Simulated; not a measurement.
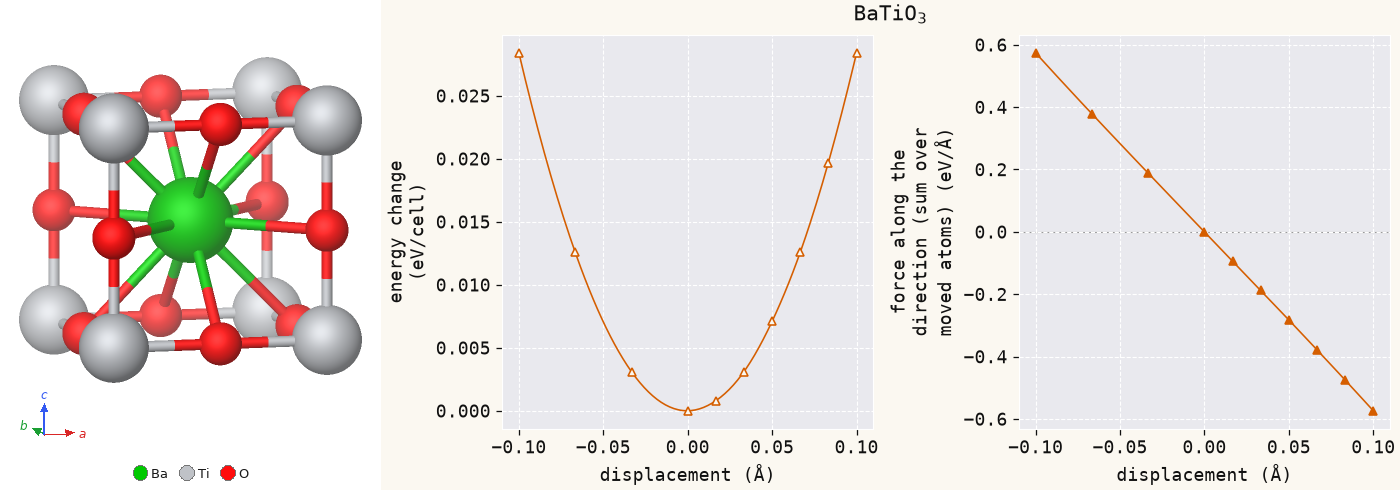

Caption: Energy change and force along the direction (sum over moved atoms) against displacement for BaTiO₃, space group Pm-3m (No. 221). The cell is drawn beside the plot.

The points at displacement −0.0667, 0.0333 and 0.1 follow from computed ones by symmetry.

The energy rises on both sides of the starting structure, which is therefore the lowest of these points. The energy change is 0.0284 eV/cell at displacement −0.1000 Å and 0.0284 eV/cell at 0.1000 Å; the lowest computed point is at displacement 0.0000 Å (0.0000 eV/cell), in a single well. The force along the direction (sum over moved atoms) falls from 0.57 eV/Å at displacement −0.1000 Å to −0.57 eV/Å at 0.1000 Å, and changes sign near 0.000 Å. The harmonic force constant k (E = k x²/2 near the start) is 5.63 eV/Å².

Computed with an electronic-structure code: one atom of a crystal moved along a line, all else fixed, by plane-wave density functional theory with PAW datasets, free energies less that of the undisturbed cell; scalar-relativistic. Level: PBE, no spin polarisation.

- wave cutoff: 420 eV
- k mesh: 8×8×8
- occupations: Gaussian
- smearing width: 0.05 eV
- k shift: (0, 0, 0) (mesh steps)
- start: relaxed
- moved atom: 1
- direction: (0, −0.7071, −0.7071) (Cartesian unit vector)

The given structure:
```yaml
crystal:
  lattice:
    - [4.01925, 0.00000, 0.00000]
    - [0.00000, 4.01925, 0.00000]
    - [0.00000, 0.00000, 4.01925]
  atoms:
    - { symbol: Ba, position: [0.50000, 0.50000, 0.50000] }
    - { symbol: Ti, position: [0.00000, 0.00000, 0.00000] }
    - { symbol: O, position: [0.50000, 0.00000, 0.00000] }
    - { symbol: O, position: [0.00000, 0.50000, 0.00000] }
    - { symbol: O, position: [0.00000, 0.00000, 0.50000] }
```

Time and hardware: 7 of the runs behind this (PBE single point; inputs of 5 atoms) needed 4.6 to 19 s of wall time each (median 19 s), on one thread of Arm Neoverse V2. Launch command: `dft run input.yaml --threads 1 --pin off --max-ram 2560MiB --backend cpu --events-out ev --progress --plain --runs-dir out`. The hosts were shared, so the times are rough. The program was a development build.
